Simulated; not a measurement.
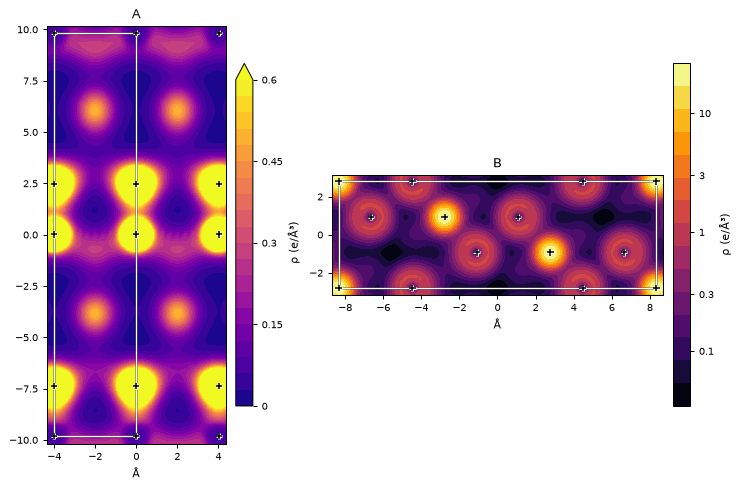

The valence pseudo-density of 2 systems, each on a plane through atoms (crosses mark nuclei in the plane).

Level of theory: DFT r2SCAN, scalar-relativistic, plane waves, PAW.

System 1: CdBr2, the (110) plane of the conventional cell. Space group R-3m; computed pressure about 60 GPa in this cell.

```cif
data_structure
_symmetry_space_group_name_H-M 'P 1'
_symmetry_Int_Tables_number 1
_cell_length_a 3.2304
_cell_length_b 3.2304
_cell_length_c 16.6850
_cell_angle_alpha 90.000
_cell_angle_beta 90.000
_cell_angle_gamma 120.000
_cell_volume 150.79
loop_
_atom_site_label
_atom_site_type_symbol
_atom_site_fract_x
_atom_site_fract_y
_atom_site_fract_z
_atom_site_occupancy
Cd1 Cd 0.00000 0.00000 0.00000 1
Cd2 Cd 0.66667 0.33333 0.33333 1
Cd3 Cd 0.33333 0.66667 0.66667 1
Br1 Br 0.00000 0.00000 0.23240 1
Br2 Br 0.66667 0.33333 0.56573 1
Br3 Br 0.33333 0.66667 0.89906 1
Br4 Br 0.66667 0.33333 0.10094 1
Br5 Br 0.33333 0.66667 0.43427 1
Br6 Br 0.00000 0.00000 0.76760 1
```

System 2: AlGaAs2, the (100) plane of the conventional cell. Space group R3m; a structure from a database of computed crystals, not necessarily the ambient phase.

```cif
data_structure
_symmetry_space_group_name_H-M 'P 1'
_symmetry_Int_Tables_number 1
_cell_length_a 4.0118
_cell_length_b 4.0118
_cell_length_c 19.6508
_cell_angle_alpha 90.000
_cell_angle_beta 90.000
_cell_angle_gamma 120.000
_cell_volume 273.90
loop_
_atom_site_label
_atom_site_type_symbol
_atom_site_fract_x
_atom_site_fract_y
_atom_site_fract_z
_atom_site_occupancy
Al1 Al 0.66667 0.33333 0.33303 1
Al2 Al 0.33333 0.66667 0.66637 1
Al3 Al 0.00000 0.00000 0.99970 1
Ga1 Ga 0.33333 0.66667 0.16688 1
Ga2 Ga 0.00000 0.00000 0.50021 1
Ga3 Ga 0.66667 0.33333 0.83354 1
As1 As 0.00000 0.00000 0.12486 1
As2 As 0.66667 0.33333 0.45820 1
As3 As 0.33333 0.66667 0.79153 1
As4 As 0.33333 0.66667 0.29190 1
As5 As 0.00000 0.00000 0.62523 1
As6 As 0.66667 0.33333 0.95856 1
```

Match each panel to its system.

Answer. Panel A is system 2, AlGaAs2: the plane holds Al, Ga and As. Al–As (2.46 Å): ρ is about 0.49 e/Å³ halfway. Panel B is system 1, CdBr2: the plane holds Cd and Br. Cd–Br (2.51 Å): ρ at the midpoint is about 0.46 e/Å³.

Time and hardware: of two timed runs behind this (inputs of 3 to 4 atoms), the shorter took 2.3 min of wall time and the longer 4.2 min, on one thread of Arm Neoverse V1 or Intel Xeon 6975P-C (Granite Rapids). Among them: r2SCAN cell relaxation, 2.3 min. Launch command: `dft run input.yaml --threads 1 --pin off --max-ram 2560MiB --backend cpu --events-out ev --progress --plain --runs-dir out`. The hosts were shared, and the program was a development build.
